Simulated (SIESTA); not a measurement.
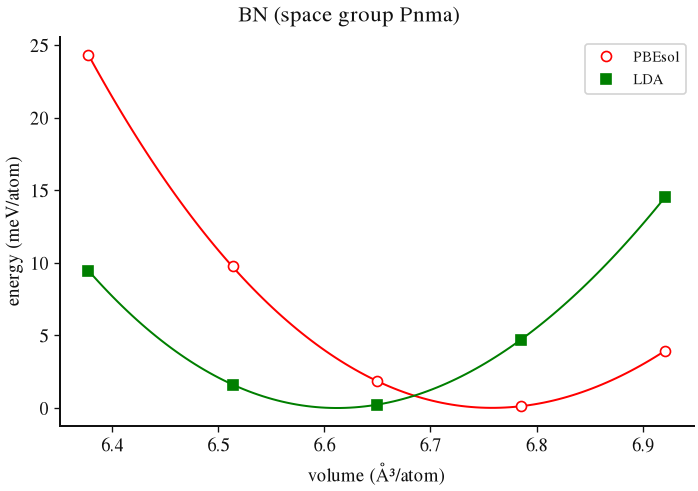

The plot gives the computed energy against volume, with one curve for each functional, for BN (space group Pnma).

Method: DFT in numerical atomic orbitals with pseudopotentials, no spin polarisation; energies at scaled volumes of the given cell, shape and fractions fixed, counted from the fit's minimum, third-order Birch-Murnaghan fit (SIESTA 5.4.2). All runs: no spin polarisation.

k mesh 4×8×4; occupations Fermi–Dirac; smearing width 0.05 eV; potentials PseudoDojo 0.4 standard, converted to PSML, two zetas on semicore shells.

Question: Order the curves by fitted equilibrium volume, smallest first.

Answer: LDA 6.612, PBEsol 6.758 Å³/atom.

Question: Order the curves by fitted bulk modulus, smallest first.

Answer: PBEsol 332.9, LDA 346.0 GPa.

Limits of the calculation: mulliken charges of long orbitals; the atomic fractions, and in a volume scan the shape, are frozen while scaling, which makes layered, chain and framework solids too stiff.

Cost: 12 timed runs behind this (inputs of 8 atoms) took 7.5 to 41 min of wall time each (median 8.1 min), on one thread of Intel Xeon Platinum 8175M (Skylake/Cascade Lake). Of these: PBEsol single point (5 runs), 7.5 to 8.7 min each; LDA equation of state, 41 min. This isn't a like-for-like benchmark. The hosts were shared with other jobs.
